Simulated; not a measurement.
**Single-point calculation of Al8P8CO (part 1 of 2)**

- system: Al8P8CO (slab, 18 atoms in the cell)
- method: DFT PBE, scalar-relativistic, plane waves, PAW, PAW set soft_1, no spin polarisation

The structure derives from an entry of the Crystallography Open Database. Figures and captions count atoms from 1; the log counts them from 0 in places.

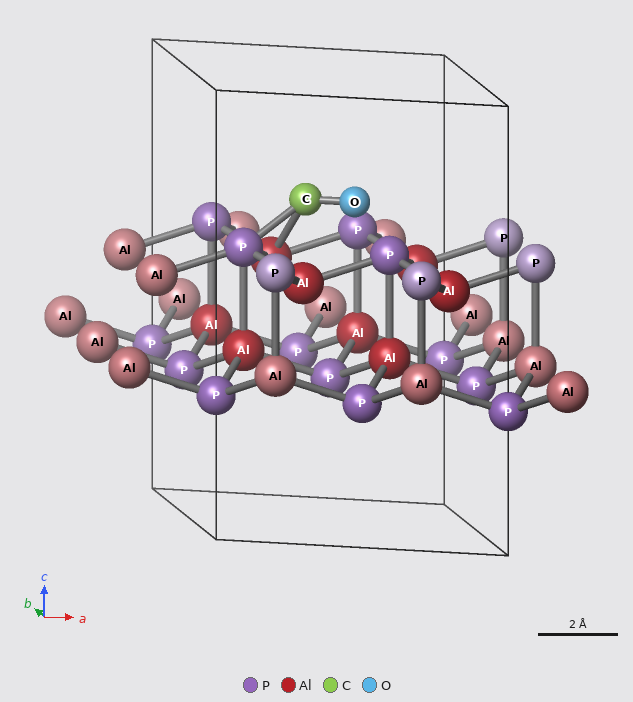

Figure 1. The input geometry (ball-and-stick view of the cell of the calculation, with the vacuum cut short, seen slightly off an axis; neighbours outside the cell are drawn fainter). An atom can appear more than once, as a periodic image.

Key numbers:

```tsv
quantity	value
outcome	converged
electrons treated	74
free energy	−11161.4043 eV
vacuum level above the Fermi level, top face	4.74 eV
vacuum level above the Fermi level, bottom face	5.67 eV
Fermi energy	−1.836 eV
gap on the k-point mesh	0.26 eV
work function (upper face)	4.74 eV
largest force (length of the vector)	6.456 eV/Å
hardware	1 thread of Arm Neoverse N1, 24 GiB of memory available, shared host
wall time	4.9 min
peak memory	1.4 GiB
```

The program warns: the exchange-correlation potential is rough where the density is thin.

Input file:
```yaml
crystal:
  lattice:
    - [7.7873963424, 0.0, 0.0]
    - [-3.8936981712, 6.7440830618, 0.0]
    - [0.0, 0.0, 21.4407122393]
  atoms:
    - { symbol: P, position: [0.0, 0.0, 0.1865609666] }
    - { symbol: P, position: [0.0, 0.5, 0.1865609666] }
    - { symbol: P, position: [0.5, 0.0, 0.1865609666] }
    - { symbol: P, position: [0.5, 0.5, 0.1865609666] }
    - { symbol: Al, position: [0.1666666667, 0.3333333333, 0.2236305286] }
    - { symbol: Al, position: [0.1666666667, 0.8333333333, 0.2236305286] }
    - { symbol: Al, position: [0.6666666667, 0.3333333333, 0.2236305286] }
    - { symbol: Al, position: [0.6666666667, 0.8333333333, 0.2236305286] }
    - { symbol: P, position: [0.1666666667, 0.3333333333, 0.3470366169] }
    - { symbol: P, position: [0.1666666667, 0.8333333333, 0.3470366169] }
    - { symbol: P, position: [0.6666666667, 0.3333333333, 0.3470366169] }
    - { symbol: P, position: [0.6666666667, 0.8333333333, 0.3470366169] }
    - { symbol: Al, position: [0.3333333333, 0.1666666667, 0.3173942049] }
    - { symbol: Al, position: [0.3333333333, 0.6666666667, 0.3173942049] }
    - { symbol: Al, position: [0.8333333333, 0.1666666667, 0.3173942049] }
    - { symbol: Al, position: [0.8333333333, 0.6666666667, 0.3173942049] }
    - { symbol: C, position: [0.4159539375, 0.5, 0.3992736875] }
    - { symbol: O, position: [0.5840460625, 0.5, 0.3992736875] }
basis:
  ecutwfc: 420
kpoints:
  mp_grid: { grid: [6, 6, 1] }
hamiltonian:
  xc: pbe
  pseudopotentials: { kind: paw, paw: { folder: soft_1 } }
scf:
  occupations: { method: gaussian, width: 0.05 }
output:
  forces: true
  eigenvalues: true
  write_density: true
  write_potential: true
  elf: true
  volumetric_format: npy
efield:
  axis: 3
  dipole_correction: true
  ramp_width: 0.04
```

Command:
```bash
dft run input.yaml --threads 1 --pin off --max-ram 3072MiB --backend cpu --events-out ev --progress --plain --runs-dir out
```

Log:
```
Engine: dft, aarch64-unknown-linux-gnu
Pseudopotentials: kind: paw
Pseudopotential: P, paw, valence charge 5, recommended cutoff 420 eV (normal), [file]
Pseudopotential: Al, paw, valence charge 3, recommended cutoff 420 eV (normal), [file]
Pseudopotential: C, paw, valence charge 4, recommended cutoff 420 eV (normal), [file]
Pseudopotential: O, paw, valence charge 6, recommended cutoff 420 eV (normal), [file]
Functional definition: PBE
  parameter kappa = 0.804
  parameter beta = 0.06672455060314922
  exchange = pbe_x(kappa = kappa, mu = beta*pi^2/3)
  correlation = pbe_c(beta = beta)
Crystal: 18 atoms, lattice volume = 1126.042 Å³
Basis set: ecut = 420 eV, 21977 PW (Γ), exchange–correlation on 108×108×288 points (8 copies of the dense FFT grid, shifted against one another)
Bands: 55, of which v1, the nominal top of the filled ones, is band 37 counted from 1 (36 counted from 0)
Symmetry: 1 space group operations
Space group: P1 (ITA 1), of the structure as read, at distance tolerance 1.0e-4 Å
k-points: 20 of 36 (time reversal used)
Non-local potential: P, projectors of the file, l = 0: 2, l = 1: 2, l = 2: 1
Non-local potential: Al, projectors of the file, l = 0: 2, l = 1: 2, l = 2: 1
Non-local potential: C, projectors of the file, l = 0: 2, l = 1: 2, l = 2: 1
Non-local potential: O, projectors of the file, l = 0: 2, l = 1: 2, l = 2: 1
PAW form: soft (Blöchl's): semilocal exchange-correlation on the pseudo side does not see the compensation charge
PAW one-centre angular grid: P, 110 points (default); XC on 64 Gauss nodes
PAW one-centre angular grid: Al, 110 points (default); XC on 64 Gauss nodes
PAW one-centre angular grid: C, 110 points (default); XC on 64 Gauss nodes
PAW one-centre angular grid: O, 110 points (default); XC on 64 Gauss nodes
Initial density: superposition of atomic densities (neutral atoms: chi_scale 0, normalization atom)
Initial wavefunctions: pseudopotential atomic-orbital guess
Functional: x = pbe(κ = 0.804, μ = 0.2195149727645171), c = pbe(β = 0.06672455060314922)
SCF iter   1: F=—  HF=-11165.078710 eV  |F-HF|=—  |Δ(HF+E_count)|=         —  Δρ=2.89e-2  dr2=1.40e1  ethr=3.10e-3  p=0.000 e·Å  D=1.15e-9 V/Å  ΔV_dip=-0.00 eV  dr2_dipole=5.44e-1  V_vac-E_F(+/−)=6.59/6.59 eV  ⟨swp⟩=9.7  Hψ=7043  notcnv=0  defer=74
efield: sawtooth ramp at fractional position 0.7729 (placed from the atoms, in the widest stretch of the axis that holds none; the zero of the levels goes with the place), width 0.0400; the density the first Hamiltonian is built on has a dipole p = 0.000 e·Å; the dipole correction subtracts the counter field D = 1.15e-9 V/Å, which shifts the + side's vacuum level by -0.00 eV against the − side's; the planar-averaged density in the ramp window peaks in size at 7.1e-8 e/Å³
preconditioner: auto → Resta (q_TF=auto, 1.733 Å⁻¹)  ε∞=2.3  [insulator: Δε(μ)=0.668 eV  Ē_g=8.312 eV  σ=0.050 eV  W_gap=1.00  n_scr=94 (ndim 8)  ℏωp=9.4 eV  f_vac=0.615  D(μ)=0.00/eV (n_scr^D=0)  ε∞_Penn≈2.3  vacuum switching on, ρ_ref=5.0e-3 e/Å³]
SCF iter   2: F=—  HF=-11162.607148 eV  |F-HF|=—  |Δ(HF+E_count)|=    2.47e0  Δρ=1.68e-2  dr2=9.97e0  ethr=3.10e-3  p=0.590 e·Å  D=9.48e-2 V/Å  ΔV_dip=-2.03 eV  dr2_dipole=2.06e0  V_vac-E_F(+/−)=5.03/7.06 eV  ⟨swp⟩=3.5  Hψ=2249  notcnv=0  defer=259
preconditioner: auto → LDOS  [insulator: Δε(μ)=0.066 eV  Ē_g=7.960 eV  σ=0.050 eV  W_gap=0.59  n_scr=94 (ndim 8)  ℏωp=9.4 eV  f_vac=0.621  D(μ)=5.13/eV (n_scr^D=6)  ε∞_Penn≈2.4  β→1.0]
SCF iter   3: F=—  HF=-11161.472375 eV  |F-HF|=—  |Δ(HF+E_count)|=    1.13e0  Δρ=5.40e-3  dr2=4.89e-1  ethr=3.10e-3  p=0.211 e·Å  D=3.40e-2 V/Å  ΔV_dip=-0.73 eV  dr2_dipole=1.68e-2  V_vac-E_F(+/−)=4.97/5.70 eV  ⟨swp⟩=3.1  Hψ=2143  notcnv=0  defer=252
SCF iter   4: F=—  HF=-11161.451893 eV  |F-HF|=—  |Δ(HF+E_count)|=   2.05e-2  Δρ=2.39e-3  dr2=3.09e-1  ethr=6.60e-4  p=0.325 e·Å  D=5.22e-2 V/Å  ΔV_dip=-1.12 eV  dr2_dipole=4.10e-2  V_vac-E_F(+/−)=4.81/5.93 eV  ⟨swp⟩=3.2  Hψ=1731  notcnv=0  defer=252
SCF iter   5: F=—  HF=-11161.407626 eV  |F-HF|=—  |Δ(HF+E_count)|=   4.43e-2  Δρ=8.83e-4  dr2=3.35e-2  ethr=4.17e-4  p=0.293 e·Å  D=4.72e-2 V/Å  ΔV_dip=-1.01 eV  dr2_dipole=6.83e-3  V_vac-E_F(+/−)=4.75/5.76 eV  ⟨swp⟩=2.0  Hψ=1388  notcnv=0  defer=252
SCF iter   6: F=—  HF=-11161.403859 eV  |F-HF|=—  |Δ(HF+E_count)|=   3.77e-3  Δρ=2.96e-4  dr2=2.44e-3  ethr=4.52e-5  p=0.274 e·Å  D=4.41e-2 V/Å  ΔV_dip=-0.95 eV  dr2_dipole=3.55e-4  V_vac-E_F(+/−)=4.75/5.69 eV  ⟨swp⟩=2.8  Hψ=1663  notcnv=0  defer=253
SCF iter   7: F=—  HF=-11161.404044 eV  |F-HF|=—  |Δ(HF+E_count)|=   1.84e-4  Δρ=1.17e-4  dr2=4.98e-4  ethr=3.30e-6  p=0.273 e·Å  D=4.39e-2 V/Å  ΔV_dip=-0.94 eV  dr2_dipole=1.05e-4  V_vac-E_F(+/−)=4.74/5.68 eV  ⟨swp⟩=2.2  Hψ=1375  notcnv=0  defer=253
SCF iter   8: F=—  HF=-11161.404081 eV  |F-HF|=—  |Δ(HF+E_count)|=   3.71e-5  Δρ=3.76e-5  dr2=4.17e-5  ethr=6.72e-7  p=0.271 e·Å  D=4.35e-2 V/Å  ΔV_dip=-0.93 eV  dr2_dipole=6.03e-7  V_vac-E_F(+/−)=4.74/5.67 eV  ⟨swp⟩=2.0  Hψ=1281  notcnv=0  defer=253
SCF iter   9: F=—  HF=-11161.404287 eV  |F-HF|=—  |Δ(HF+E_count)|=   2.06e-4  Δρ=1.34e-5  dr2=2.57e-6  ethr=5.64e-8  p=0.270 e·Å  D=4.34e-2 V/Å  ΔV_dip=-0.93 eV  dr2_dipole=9.73e-10  V_vac-E_F(+/−)=4.74/5.67 eV  ⟨swp⟩=2.2  Hψ=1694  notcnv=0  defer=253
SCF iter  10: F=—  HF=-11161.404290 eV  |F-HF|=—  |Δ(HF+E_count)|=   3.25e-6  Δρ=5.75e-6  dr2=3.70e-7  ethr=3.47e-9  p=0.270 e·Å  D=4.35e-2 V/Å  ΔV_dip=-0.93 eV  dr2_dipole=8.12e-9  V_vac-E_F(+/−)=4.74/5.67 eV  ⟨swp⟩=2.2  Hψ=1581  notcnv=0  defer=254
SCF iter  11: F=-11161.404292 eV  HF=-11161.404292 eV  |F-HF|=3.16e-7  |Δ(HF+E_count)|=   1.80e-6  Δρ=1.57e-6  dr2=4.64e-8  ethr=1.35e-10  p=0.270 e·Å  D=4.35e-2 V/Å  ΔV_dip=-0.93 eV  dr2_dipole=2.05e-9  V_vac-E_F(+/−)=4.74/5.67 eV  ⟨swp⟩=26.7  Hψ=12770  notcnv=0
SCF 1 converged in 11 iterations: F = -11161.404292 eV  dr2 = 4.64e-8
  greatest PAW one-centre occupation: 0.882 electrons in one spin orbital (limit 2), on the O atom at site 17 (counted from 0), in its partial waves of l = 0
```

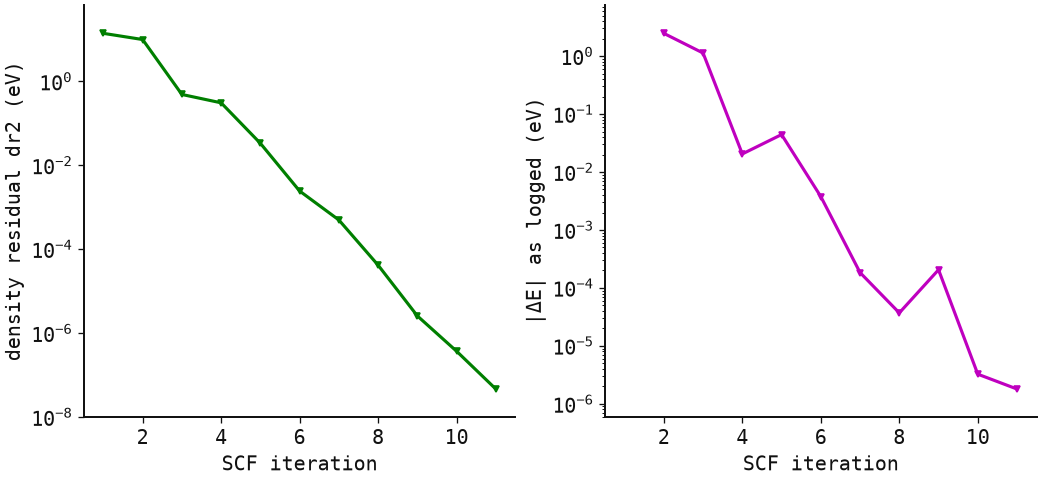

Figure 2. Convergence of the self-consistent field: density residual dr2 and size of the energy change against the SCF iteration. The residual falls at every step.
